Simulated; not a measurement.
Ga24P24H: several calculations on one system

Part 1: Relaxation

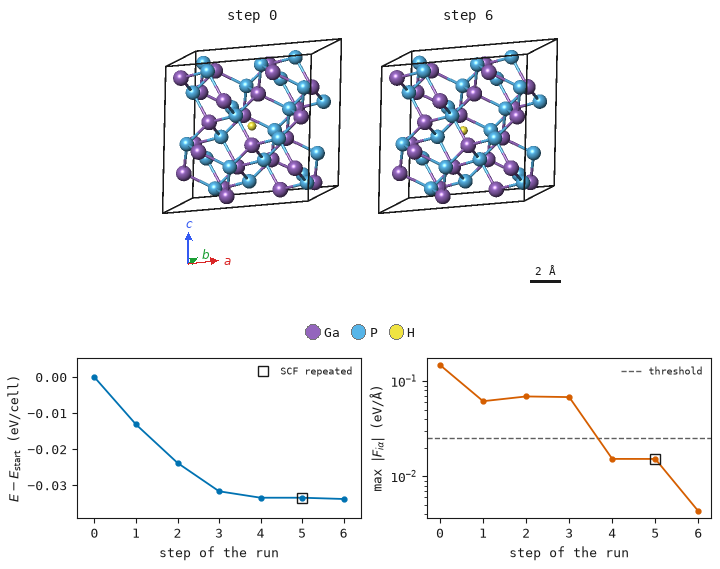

First and last geometry of a relaxation of a defect cell of composition Ga24P24H, with the history of the run. A ball-and-stick model of the cell of the calculation (origin shifted), seen slightly off an axis.

Case: H interstitial, charge +0, atoms relaxed at the host's cell.

Computed with an electronic-structure code, DFT PBE, scalar-relativistic, plane waves, PAW. Set-up: plane-wave cutoff 420 eV; k-point mesh 2 × 2 × 2; occupations gaussian; smearing width 0.01 eV; mesh shifted by (0.5, 0.5, 0.5); collinear spin; atoms relaxed in a fixed cell; force threshold 0.025 eV/Å; at most 45 steps.

**Read the history and describe the run.**

It converged. The H atom moves most: 0.49 Å along [−1 −1 −1]. Largest moves by element: H 0.49 Å, P 0.04 Å, Ga 0.02 Å. The lattice vectors keep their values. Among the contacts that change: Ga–P 2.381 → 2.403 Å. Among the angles between lasting bonds that change: P–Ga–P 109.2° → 106.9°. Over 5 accepted moves (6 points after the start) the energy falls by 33.7 meV per cell of the calculation. Largest force component: 0.15 eV/Å at the start, 0.0043 eV/Å at the end. 1 step only repeated the SCF at the same geometry. The run took 4.1 min on 4 threads of Intel(R) Xeon(R) 6975P-C (Granite Rapids), with other jobs on the host, peak memory 4.8 GiB.

```
step  E − E(0), meV/atom  largest force component, eV/Å                         note
   0                0.00                         0.1477                             
   1               -0.27                         0.0616                             
   2               -0.48                         0.0691                             
   3               -0.65                         0.0680                             
   4               -0.68                         0.0153                             
   5               -0.68                         0.0152  same geometry, SCF repeated
   6               -0.69                         0.0043
```

Part 2: Relaxation

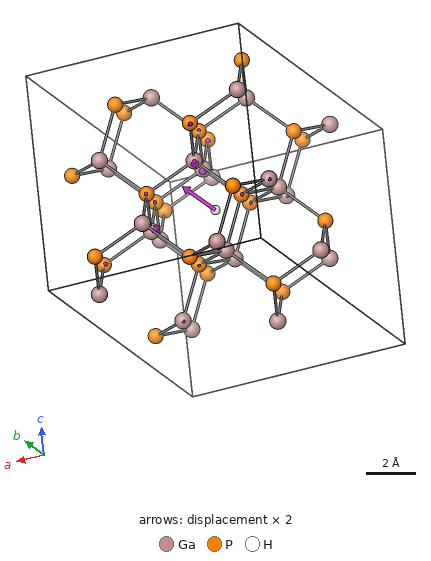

A relaxation of a defect cell of composition Ga₂₄P₂₄H (cell charge −1). The starting structure is drawn; purple arrows show the displacements, 2 times their true length.

The picture is a ball-and-stick view of the cell of the calculation (origin shifted), seen from a free direction.

Case: H interstitial, charge -1, atoms relaxed at the host's cell.

Computed with DFT PBE, scalar-relativistic, plane waves, PAW. (plane-wave cutoff 420 eV; k-point mesh 2 × 2 × 2; occupations gaussian; smearing width 0.01 eV; mesh shifted by (0.5, 0.5, 0.5); no spin polarisation; atoms relaxed in a fixed cell; force threshold 0.025 eV/Å; at most 45 steps)

**Atoms of which element are displaced furthest, and by how much?**

Hydrogen: up to 0.86 Å, against 0.23 Å for gallium.

**What happened in the run?**

The atom that moves furthest is the H atom (0.86 Å along [1 1 1]). Largest moves by element: H 0.86 Å, Ga 0.23 Å, P 0.11 Å. The cell doesn't change. Among the contacts that change: Ga–H 2.772 → 2.136 Å, Ga–P 2.388 → 2.510 Å, Ga–P 2.403 → 2.380 Å, Ga–P 2.391 → 2.370 Å. Among the angles between lasting bonds that change: Ga–P–Ga 108.5° → 95.3°, Ga–P–Ga 109.3° → 116.0°, P–Ga–P 109.0° → 102.5°. After 6 accepted moves (7 points after the start) the energy has fallen by 0.417 eV per cell of the calculation. The largest force component goes from 0.38 to 0.02 eV/Å. 1 step only repeated the SCF at the same geometry.

Limits of the set-up: the cell is charged, on a uniform background, and energies carry no finite-size correction.

Part 3: Defect

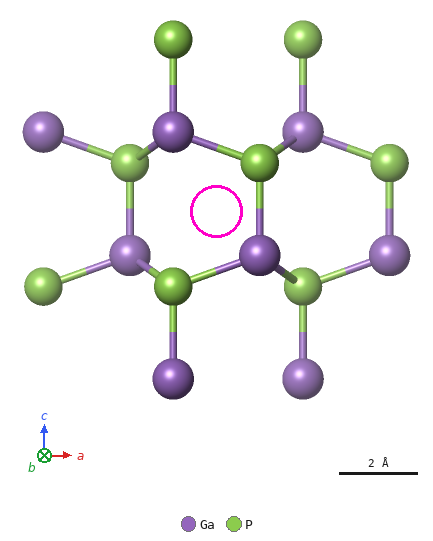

Perfect GaP. Style: ball-and-stick. Shown: the atoms within 5.4 Å of one point, in a slice 5.0 Å thick across the line of sight, along the b axis.

These are results of DFT PBE, scalar-relativistic, plane waves, PAW, not measurements. Settings: plane-wave cutoff 420 eV; k-point mesh 2 × 2 × 2; occupations gaussian; smearing width 0.01 eV; mesh shifted by (0.5, 0.5, 0.5); collinear spin. The cell is small and the k-mesh coarse, so the numbers are rough. The axes drawn are those of the host's conventional cell.

An extra hydrogen atom is put between the host's atoms (an interstitial) at the ringed place, in charge state 0. The supercell has 48 sites, and the atoms are relaxed at the host's cell.

How do the neighbours respond?

The H atom starts with 3 Ga at 2.52 Å, 6 P at 2.57 to 2.97 Å around its place and ends with 3 P at 2.33 Å, 6 Ga at 2.75 to 2.77 Å. Of the host's atoms, a phosphorus atom moves furthest from its site, by 0.03 Å. The H atom itself moves about 0.50 Å from where it was put, the exact value depending on how a shift of the host is counted. The cell's net moment is 1.00 μB. Relaxing the atoms from the host's sites lowers the energy by 0.03 eV. At a tolerance of 0.02 Å the relaxed supercell has space group R3.

The relaxed defect, seen from the same direction:

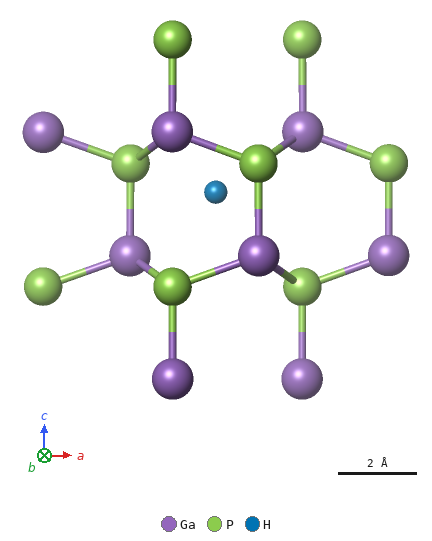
